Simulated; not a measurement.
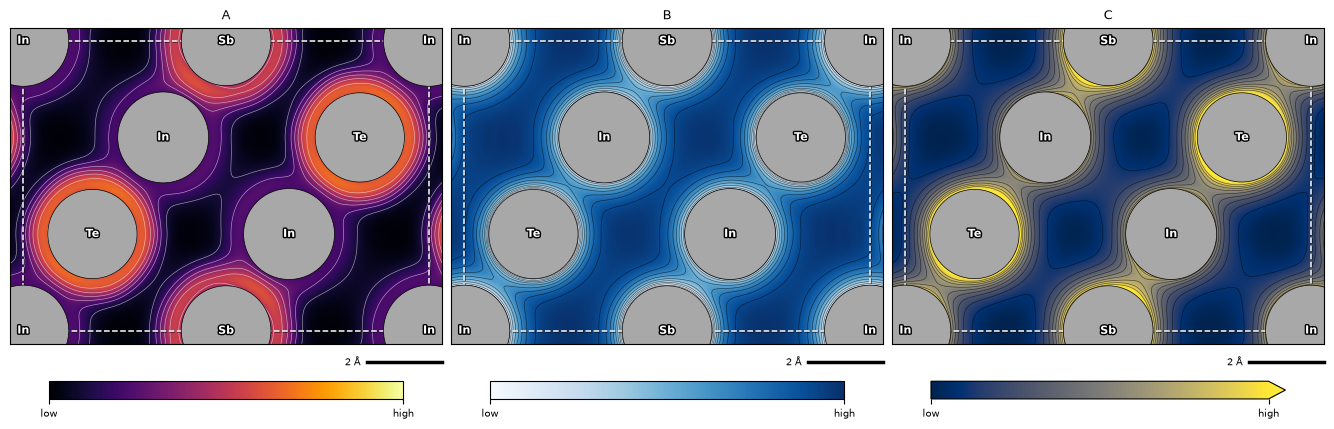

In3SbTe2: 3 fields on the (110) plane of the conventional cell, with unlabelled colour scales. Grey discs cover the atomic cores.

Space group P-3m1; a structure from a database of computed crystals, not necessarily the ambient phase.

These are results of an electronic-structure code, DFT PBE, scalar-relativistic, plane waves, PAW, not measurements.

Input

```
crystal:
  lattice:
    - [4.4203420857, 0.0, 0.0]
    - [-2.2101710429, 3.8281285396, 0.0]
    - [0.0, 0.0, 10.7182475675]
  atoms:
    - { symbol: In, position: [0.0, 0.0, 0.5] }
    - { symbol: In, position: [0.3333333333, 0.6666666667, 0.1550972649] }
    - { symbol: In, position: [0.6666666667, 0.3333333333, 0.8449027351] }
    - { symbol: Sb, position: [0.0, 0.0, 0.0] }
    - { symbol: Te, position: [0.3333333333, 0.6666666667, 0.6704695019] }
    - { symbol: Te, position: [0.6666666667, 0.3333333333, 0.3295304981] }
basis:
  ecutwfc: 420
kpoints:
  mp_grid: { grid: [9, 9, 4] }
  band_path:
    path:
      - [[0.0, 0.0, 0.0], [0.5, 0.0, 0.0], [0.33333333, 0.33333333, 0.0], [0.0, 0.0, 0.0], [0.0, 0.0, 0.5], [0.5, 0.0, 0.5], [0.33333333, 0.33333333, 0.5], [0.0, 0.0, 0.5]]
      - [[0.5, 0.0, 0.5], [0.5, 0.0, 0.0]]
      - [[0.33333333, 0.33333333, 0.5], [0.33333333, 0.33333333, 0.0]]
    npoints: 14
hamiltonian:
  xc: pbe
scf:
  occupations: { method: gaussian, width: 0.1 }
  n_extra_bands: 15
output:
  forces: true
  stress: true
  eigenvalues: true
  populations: true
  dos: { projected: true, de: 0.02, nscf_kmesh: { grid: [14, 14, 6] } }
  bader: true
  write_density: true
  write_potential: true
  elf: true
  volumetric_format: npy
```

Run with:

```sh
dft run input.yaml --threads 1 --pin off --max-ram 2560MiB --backend cpu --events-out ev --progress --plain --runs-dir out
```

Below, planes, directions and counts refer to the conventional cell (a = 4.42 Å, b = 4.42 Å, c = 10.72 Å, α = 90.00°, β = 90.00°, γ = 120.00°).

### Which field does each panel show? The fields are: electron localisation function, electrostatic potential energy of an electron and valence pseudo-density.

Panel A: electron localisation function. Panel B: electrostatic potential energy of an electron (low next to the atoms, rising into the space between them). Panel C: valence pseudo-density. From the grid: In–Sb (3.05 Å): ρ at the midpoint is about 0.24 e/Å³; the ELF is about 0.50 at the midpoint; no shared electron pair shows on this line. In–Te (3.14 Å): the density is about 0.22 e/Å³ at the midpoint; the ELF peaks at about 0.65 in the valence shell of Te, 1.3 Å from its nucleus, and drops to about 0.20 between the two atoms.

The PBE single point behind this (6 atoms in its input) took 2.3 min (wall time) on one thread of Arm Neoverse V2. The host was shared, and the program was a development build.
